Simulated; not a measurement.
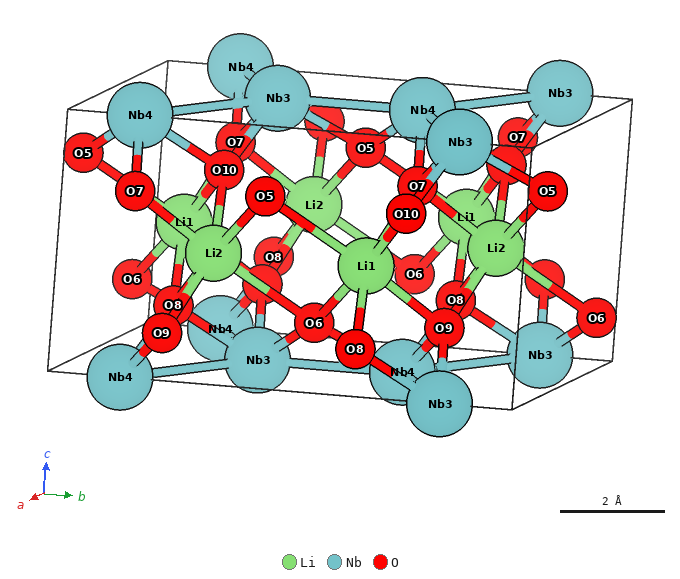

Figure 1. The structure (ball-and-stick view of the cell 2 times as large as that of the calculation, set on its symmetry axes, seen slightly off an axis; bonded neighbours outside the cell are drawn too; atoms are numbered from 1 in the order of the input). An atom can appear more than once, as a periodic image.

LiNbO₃: band-structure calculation

LiNbO₃ (10 atoms in the cell), computed with DFT r2SCAN, scalar-relativistic, plane waves, PAW, no spin polarisation.

The structure derives from a Materials Project entry. Figures and captions count atoms from 1; the log counts them from 0 in places.

Log:
```
scf.n_extra_bands = 25 over 34 filled bands (N_el = 68.0): the run solves 59 bands
Engine: dft, x86_64-unknown-linux-gnu
Pseudopotentials: kind: paw
Pseudopotential: Li, paw, valence charge 3, recommended cutoff 500 eV (meta_gga), Li.paw
Pseudopotential: Nb, paw, valence charge 13, recommended cutoff 500 eV (meta_gga), Nb.paw
Pseudopotential: O, paw, valence charge 6, recommended cutoff 500 eV (meta_gga), O.paw
Functional definition: r2SCAN
  parameter k0 = 0.174
  parameter k1 = 0.065
  parameter a1 = 4.9479
  exchange = r2scan_x(k0 = k0, k1 = k1, a1 = a1)
  correlation = r2scan_c
Crystal: 10 atoms, lattice volume = 120.694 Å³
Basis set: ecut = 500 eV, 3061 PW (Γ), exchange–correlation on 160×160×160 points (64 copies of the dense FFT grid, shifted against one another)
Bands: 59, of which v1, the nominal top of the filled ones, is band 34 counted from 1 (33 counted from 0)
Symmetry: 4 space group operations
Space group: C2/m (ITA 12), of the structure as read, at distance tolerance 4.9e-5 Å
k-points: 68 of 216
Non-local potential: Li, projectors of the file, l = 0: 3, l = 1: 2, l = 2: 1
Non-local potential: Nb, projectors of the file, l = 0: 3, l = 1: 2, l = 2: 2, l = 3: 1
Non-local potential: O, projectors of the file, l = 0: 2, l = 1: 2, l = 2: 1
PAW form: soft (Blöchl's): semilocal exchange-correlation on the pseudo side does not see the compensation charge
PAW frozen core: Nb, regenerated for the run's functional (the file was generated under x = pbe(κ = 0.804, μ = 0.2195149727645171), c = pbe(β = 0.06672455060314922))
PAW frozen core: O, regenerated for the run's functional (the file was generated under x = pbe(κ = 0.804, μ = 0.2195149727645171), c = pbe(β = 0.06672455060314922))
PAW one-centre angular grid: Li, 302 points (default); XC on 327 of its mesh's 2665 points in the sphere
PAW one-centre angular grid: Nb, 590 points (default); XC on 160 Gauss nodes
PAW one-centre angular grid: O, 302 points (default); XC on 160 Gauss nodes
Initial density: superposition of atomic densities (neutral atoms: chi_scale 0, normalization atom), corrected by the library's trained network
Initial wavefunctions: pseudopotential atomic-orbital guess
Functional: x = r2scan, c = r2scan; τ floored in thin density (d = 2e-4 eV/Å³)
SCF iter   1: F=—  HF=-12960.740343 eV  |F-HF|=—  |Δ(HF+E_count)|=         —  Δρ=1.58e-2  dr2=4.41e-1  dr2_τ=5.79e-1  ethr=1.77e-3  ⟨swp⟩=6.0  Hψ=17671  notcnv=0  defer=292
preconditioner: auto → Resta (q_TF=auto, 2.479 Å⁻¹)  ε∞=2.8  [insulator: Δε(μ)=4.414 eV  Ē_g=17.393 eV  σ=0.020 eV  W_gap=1.00  n_scr=24 (ndim 8)  ℏωp=23.4 eV  f_vac=0.128  D(μ)=0.00/eV (n_scr^D=0)  ε∞_Penn≈2.8]
SCF iter   2: F=—  HF=-12960.795889 eV  |F-HF|=—  |Δ(HF+E_count)|=   5.55e-2  Δρ=8.92e-3  dr2=4.30e-2  dr2_τ=3.26e-2  ethr=6.48e-4  ⟨swp⟩=2.6  Hψ=6566  notcnv=0  defer=1292
SCF iter   3: F=—  HF=-12960.790817 eV  |F-HF|=—  |Δ(HF+E_count)|=   5.07e-3  Δρ=3.28e-3  dr2=5.55e-3  dr2_τ=6.67e-4  ethr=6.32e-5  ⟨swp⟩=2.0  Hψ=4760  notcnv=0  defer=1292
SCF iter   4: F=—  HF=-12960.791222 eV  |F-HF|=—  |Δ(HF+E_count)|=   4.04e-4  Δρ=8.13e-4  dr2=3.02e-4  dr2_τ=6.15e-5  ethr=8.16e-6  ⟨swp⟩=2.0  Hψ=4325  notcnv=0  defer=1292
SCF iter   5: F=—  HF=-12960.791351 eV  |F-HF|=—  |Δ(HF+E_count)|=   1.29e-4  Δρ=3.27e-4  dr2=1.16e-4  dr2_τ=1.73e-5  ethr=4.44e-7  ⟨swp⟩=2.0  Hψ=4608  notcnv=0  defer=1292
SCF iter   6: F=—  HF=-12960.791334 eV  |F-HF|=—  |Δ(HF+E_count)|=   1.62e-5  Δρ=5.96e-5  dr2=4.22e-6  dr2_τ=4.83e-7  ethr=1.70e-7  ⟨swp⟩=2.0  Hψ=4095  notcnv=0  defer=1292
SCF iter   7: F=—  HF=-12960.791336 eV  |F-HF|=—  |Δ(HF+E_count)|=   1.75e-6  Δρ=2.49e-5  dr2=7.41e-7  dr2_τ=5.98e-8  ethr=6.21e-9  ⟨swp⟩=2.0  Hψ=4896  notcnv=0  defer=1292
SCF iter   8: F=-12960.791336 eV  HF=-12960.791336 eV  |F-HF|=2.07e-8  |Δ(HF+E_count)|=   5.61e-8  Δρ=7.11e-6  dr2=6.37e-8  dr2_τ=2.23e-9  ethr=1.47e-10  ⟨swp⟩=14.4  Hψ=31192  notcnv=0
SCF 1 converged in 8 iterations: F = -12960.791336 eV  dr2 = 6.37e-8
  greatest PAW one-centre occupation: 1.001 electrons in one spin orbital (limit 2), on the Nb atom at site 3 (counted from 0), in its partial waves of l = 0
```

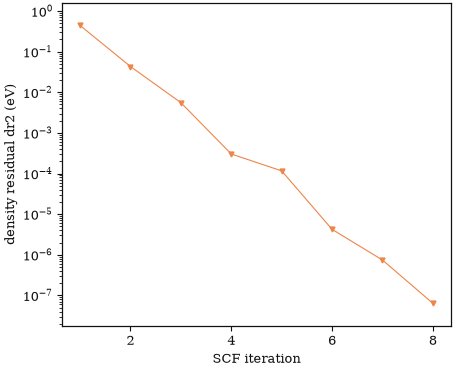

Figure 2. Convergence of the self-consistent field: density residual dr2 against the SCF iteration. The residual falls at every step.

```
NSCF: frozen V_eff on 86 k-points
NSCF: frozen V_eff on 205 k-points
SCF converged after 8 iterations
Free energy (F): -12960.791336 eV
Harris-Foulkes:  -12960.791336 eV  (|F-HF|=2.07e-8)
Internal energy: -12960.791336 eV  (E = F + TS)
E sigma→0 (E₀):  -12960.791336 eV
Fermi energy:    7.291372 eV
--- Per-component energies (eV) ---
  E_band       = -704.670090
  E_kinetic    = 1891.438709
  E_local      = -5412.345840  (includes V_loc(G=0)·N_el)
  E_nonlocal   = 444.228647
  E_hartree    = 1952.991533
  E_xc         = -804.230223
  E_vxc        = -1143.115331  (∫ρ·V_xc dr)
  E_paw        = -7179.726322  (= ΣΔE_a)
  E_vpaw       = -464.216749  (= ΣTr[D̂ρ^β])
  E_aug_tail   = 0.005728  (compensation charges beyond the density's cutoff)
  E_vtau       = 73.346525  (kinetic-family band-sum trace: ∫τ·v_τ [+ j·A + Jᵃ·Aᵃ] dr)
  E_ewald      = -3852.577062
  E_core_change = -0.576507  (= ΣΔE_core)
  E_smearing   = -0.000000  (= −TS)
  E_closure    = -0.000000  (closes the sum)
  Σ components = -12960.791336   (vs F -12960.791336, Δ=0.00e0)
--- Forces (eV/Å), atoms counted from 1 ---
  atom   1  Li     0.00000000    -0.00073011     0.00000000
  atom   2  Li    -0.00000000     0.00073011    -0.00000000
  atom   3  Nb    -0.00000000     0.00356838     0.00000000
  atom   4  Nb     0.00000000    -0.00356838     0.00000000
  atom   5  O      0.00107330     0.00000000     0.00227627
  atom   6  O     -0.00107330    -0.00000000    -0.00227627
  atom   7  O     -0.00055897    -0.00055214     0.00100147
  atom   8  O      0.00055897    -0.00055214    -0.00100147
  atom   9  O      0.00055897     0.00055214    -0.00100147
  atom  10  O     -0.00055897     0.00055214     0.00100147
  max |Σ_I F_I| component: 4.34e-19 eV/Å
--- Stress (GPa, compression-positive) ---
        0.001731       0.000000       0.000517
        0.000000      -0.015659       0.000000
        0.000517       0.000000       0.001021
  P = ⅓ Tr σ = -0.0043 GPa (-0.043 kbar)
--- Band table (eV; the first three rows and the last of 68) ---
  k-point 0: bands = ["-50.8219", "-50.7301", "-38.6490", "-38.6377", "-26.6353", "-26.4891", "-26.3268", "-26.0620", "-26.0503", "-25.9289", "-12.8256", "-12.0045", "-11.8960", "-11.4685", "-11.4499", "-11.2249", "0.7245", "1.1150", "1.3993", "1.4386", "1.5288", "1.5668", "2.2855", "2.4046", "3.1177", "3.1630", "3.7139", "4.0825", "4.2476", "4.6000", "4.7885", "4.8755", "4.9926", "5.1569", "9.6885", "9.8277", "10.0776", "10.2031", "10.4733", "10.6304", "12.2545", "13.7153", "14.1789", "14.3867", "14.5830", "16.1885", "17.0017", "18.0452", "18.6339", "18.6963", "19.0615", "19.1504", "20.8018", "21.0265", "21.6558", "21.8533", "23.1805", "23.5494", "23.6921"]
  k-point 1: bands = ["-50.8219", "-50.7301", "-38.6491", "-38.6377", "-26.6353", "-26.4889", "-26.3274", "-26.0620", "-26.0505", "-25.9289", "-12.7898", "-12.0152", "-11.9367", "-11.4629", "-11.4060", "-11.2666", "0.8926", "1.0831", "1.4051", "1.4766", "1.5166", "1.7366", "2.2874", "2.4007", "2.9700", "3.0897", "3.6493", "4.0023", "4.3556", "4.4526", "4.8304", "4.8794", "4.8905", "5.1257", "9.6659", "9.8497", "10.0804", "10.2424", "10.4739", "10.6791", "12.4951", "13.6775", "14.1070", "14.4134", "14.6111", "15.7304", "17.4470", "18.1159", "18.3473", "18.9942", "19.1004", "19.3298", "20.6283", "20.9017", "21.5663", "21.9371", "22.7507", "23.4665", "23.9029"]
  k-point 2: bands = ["-50.8219", "-50.7301", "-38.6491", "-38.6377", "-26.6351", "-26.4887", "-26.3287", "-26.0619", "-26.0510", "-25.9290", "-12.7106", "-12.0401", "-12.0026", "-11.4492", "-11.3567", "-11.3337", "1.0872", "1.3106", "1.4182", "1.5468", "1.5604", "1.9346", "2.3073", "2.3725", "2.7345", "3.0487", "3.4355", "3.7629", "4.0187", "4.5644", "4.6730", "4.8448", "4.9837", "5.1497", "9.6294", "9.8889", "10.0950", "10.3015", "10.4778", "10.7614", "13.0916", "13.6095", "13.9909", "14.4296", "14.6611", "15.0552", "17.6682", "17.9522", "18.5561", "19.3252", "19.5565", "19.8353", "20.4732", "20.6852", "21.1183", "22.0492", "22.4983", "22.5123", "23.5680"]
  k-point 67: bands = ["-50.7843", "-50.7681", "-38.6474", "-38.6394", "-26.5485", "-26.4240", "-26.2536", "-26.1573", "-26.1493", "-25.9754", "-12.2795", "-12.2497", "-12.0455", "-11.6640", "-11.5588", "-11.0689", "0.7730", "0.9068", "1.1578", "1.4699", "1.5526", "1.7836", "2.1904", "3.0256", "3.5565", "3.5914", "3.7769", "3.8559", "4.1648", "4.2577", "4.4587", "4.6583", "4.8700", "4.9362", "9.4748", "9.7304", "9.9138", "10.0889", "10.6064", "11.0694", "12.6300", "13.2418", "13.8105", "14.9910", "15.6052", "15.6447", "16.5860", "18.2339", "18.4354", "18.7626", "19.2831", "19.5181", "21.0953", "21.2878", "21.5715", "21.7823", "22.8579", "23.4347", "23.5053"]
--- Löwdin populations: 10 sites ---
  site symbol       q [e]
     0     Li      2.2421
     1     Li      2.2421
     2     Nb     11.3695
     3     Nb     11.3695
     4      O      6.6821
     5      O      6.6821
     6      O      6.7529
     7      O      6.7529
     8      O      6.7529
     9      O      6.7529
  spilling = 0.005897 (of n_electrons = 68.000000)
--- Bader charges: 10 sites ---
  site symbol  charge [e]  shift [e]
     0     Li      0.9168     0.0006
     1     Li      0.9168     0.0006
     2     Nb      2.8416     0.0038
     3     Nb      2.8416     0.0038
     4      O     -1.2281     0.0014
     5      O     -1.2281     0.0014
     6      O     -1.2651     0.0015
     7      O     -1.2651     0.0015
     8      O     -1.2651     0.0015
     9      O     -1.2651     0.0015
  estimated error of the sums over rays = 4.5e-4 e
```

File bader_charges.tsv:
```
# site	symbol	x_ang	y_ang	z_ang	partial_charge_e	electrons	volume_ang3	relative_density_drop	shared_charge_e	partial_wave_shift_e
# quadrature_error_electrons = 4.5e-4
0	Li	1.9683	1.5891	2.5139	0.91676	2.08324	3.36	-	0.91676	0.00062
1	Li	1.9683	-1.5891	2.5139	0.91677	2.08323	3.36	-	0.91677	0.00062
2	Nb	2.5197	3.3274	0.0480	2.84160	38.15840	9.08	-	2.84160	0.00376
3	Nb	2.5197	-3.3274	0.0480	2.84158	38.15842	9.08	-	2.84158	0.00376
4	O	3.1658	0.0000	4.0106	-1.22814	9.22814	18.10	-	-1.22814	0.00143
5	O	0.7709	0.0000	1.0173	-1.22814	9.22814	18.10	-	-1.22814	0.00143
6	O	0.3853	2.0140	3.7897	-1.26511	9.26511	14.90	-	-1.26511	0.00148
7	O	3.5514	2.0140	1.2382	-1.26511	9.26511	14.90	-	-1.26511	0.00148
8	O	3.5514	-2.0140	1.2382	-1.26510	9.26510	14.90	-	-1.26510	0.00148
9	O	0.3853	-2.0140	3.7897	-1.26510	9.26510	14.90	-	-1.26510	0.00148
```

File populations.tsv:
```
# site	symbol	l	j	q
# orbitals = lowdin
# n_electrons = 68.000000
# spilling = 0.005897
0	Li	0_1S	-	1.967295
0	Li	0_2S	-	0.274849
1	Li	0_1S	-	1.967295
1	Li	0_2S	-	0.274849
2	Nb	0_4S	-	1.922680
2	Nb	0_5S	-	0.407737
2	Nb	1_4P	-	5.978249
2	Nb	2_4D	-	3.060830
3	Nb	0_4S	-	1.922680
3	Nb	0_5S	-	0.407737
3	Nb	1_4P	-	5.978249
3	Nb	2_4D	-	3.060830
4	O	0_2S	-	1.761309
4	O	1_2P	-	4.920771
5	O	0_2S	-	1.761309
5	O	1_2P	-	4.920771
6	O	0_2S	-	1.758291
6	O	1_2P	-	4.994606
7	O	0_2S	-	1.758291
7	O	1_2P	-	4.994606
8	O	0_2S	-	1.758291
8	O	1_2P	-	4.994606
9	O	0_2S	-	1.758291
9	O	1_2P	-	4.994606
```

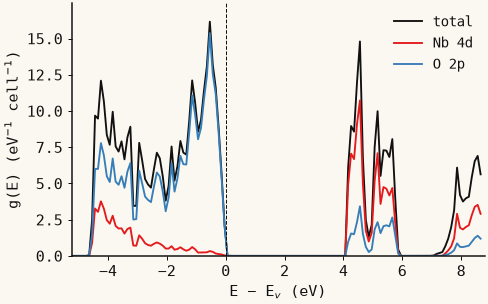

Figure 3. Density of states (projected on Löwdin-orthogonalised atomic shells), with energies from the valence-band top. There is a gap of 4.12 eV on the k-point mesh.

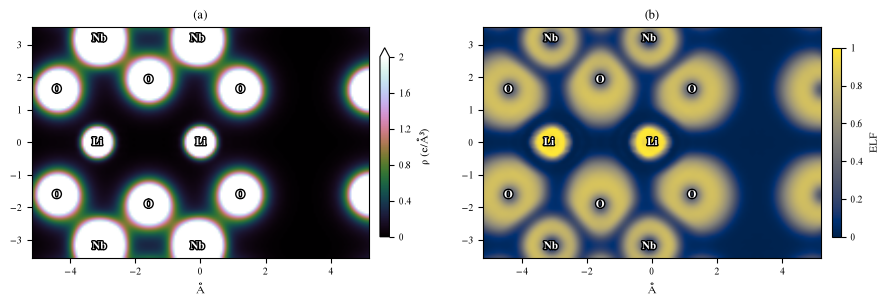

Figure 4. (a) valence electron density; (b) electron localisation function on the (101̄) plane of the conventional cell. Atoms in the plane: Li, Nb and O. Li–O (2.04 Å): ρ at the midpoint is about 0.29 e/Å³; the ELF is about 0.55 at the midpoint. Nb–Nb (3.02 Å): ρ is about 0.3 e/Å³ halfway; the ELF is about 0.15 at the midpoint. Nb–O (2.05 Å): ρ is about 0.77 e/Å³ halfway; the ELF peaks at about 0.80 in the valence shell of O, 0.6 Å from its nucleus, and drops to about 0.20 between the two atoms. Away from the nuclei the density in this plane falls to 0.01 e/Å³ at its lowest. The strong features right at Li and Nb lie inside the PAW spheres (semicore, d or f shells) and say nothing about bonding. The fields are those of the smooth PAW valence density.

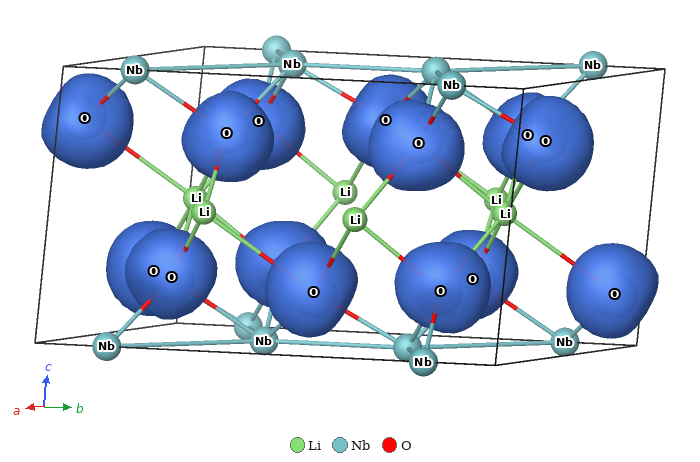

Figure 5. Isosurface of the ELF at 0.75 (blue), seen at an oblique angle. Only the valence region is drawn (cores and ρ < 0.01 e/Å³ removed). Sticks mark near contacts. The outline is the cell set on symmetry axes. Along the contacts the grid gives the following. Nb–O (1.94 Å): the ELF peaks at about 0.80 in the valence shell of O, 0.6 Å from its nucleus, and drops to about 0.30 between the two atoms. Li–O (2.04 Å): the ELF is about 0.55 at the midpoint.

The run was set up as follows.

Input file:
```yaml
crystal:
  lattice:
    - [2.5196671555, -4.83570144, 0.0480350028]
    - [2.5196671555, 4.83570144, 0.0480350028]
    - [-1.1026678686, 0.0, 4.9317974402]
  atoms:
    - { symbol: Li, position: [0.3356886903, 0.6643113097, 0.5] }
    - { symbol: Li, position: [0.6643113097, 0.3356886903, 0.5] }
    - { symbol: Nb, position: [0.1559576217, 0.8440423783, 0.0] }
    - { symbol: Nb, position: [0.8440423783, 0.1559576217, 0.0] }
    - { symbol: O, position: [0.8027296712, 0.8027296712, 0.7975765104] }
    - { symbol: O, position: [0.1972703288, 0.1972703288, 0.2024234896] }
    - { symbol: O, position: [0.0353073994, 0.4517977684, 0.7636686879] }
    - { symbol: O, position: [0.5482022316, 0.9646926006, 0.2363313121] }
    - { symbol: O, position: [0.9646926006, 0.5482022316, 0.2363313121] }
    - { symbol: O, position: [0.4517977684, 0.0353073994, 0.7636686879] }
basis:
  ecutwfc: 500
kpoints:
  mp_grid: { grid: [6, 6, 6] }
  band_path:
    path:
      - [[0.0, 0.0, 0.0], [-0.5, 0.5, 0.0], [-0.5, 0.5, 0.5], [0.0, 0.0, 0.5], [0.0, 0.0, 0.0]]
      - [[-0.5, 0.0, 0.5], [0.0, 0.0, 0.0], [-0.5, 0.0, 0.0]]
    npoints: 14
hamiltonian:
  xc: r2scan
scf:
  occupations: { method: gaussian, width: 0.02 }
  n_extra_bands: 25
output:
  forces: true
  stress: true
  eigenvalues: true
  populations: true
  dos: { projected: true, de: 0.02, nscf_kmesh: { grid: [9, 9, 9] } }
  bader: true
  write_density: true
  write_potential: true
  elf: true
  volumetric_format: npy
```

Launched with:
```bash
dft run input.yaml --threads 2 --pin off --max-ram 5120MiB --backend cpu --events-out ev --progress --plain --runs-dir out
```

Results in brief:

| quantity | value |
| --- | --- |
| outcome | converged |
| space group (tolerance 0.01 Å) | C2/m (12) |
| electrons treated | 68 |
| free energy | −12960.7913 eV |
| Fermi energy | 7.291 eV |
| gap on the k-point mesh | 4.12 eV |
| gap on the band path | 4.11 eV |
| pressure | 0.00 GPa |
| largest force (length of the vector) | 0.004 eV/Å |
| hardware | 2 threads of Intel Xeon @ 2.90GHz (Ice Lake), 192 GiB of memory available, shared host |
| wall time | 2 min (CPU time 4 min) |
| peak memory | 1.4 GiB |
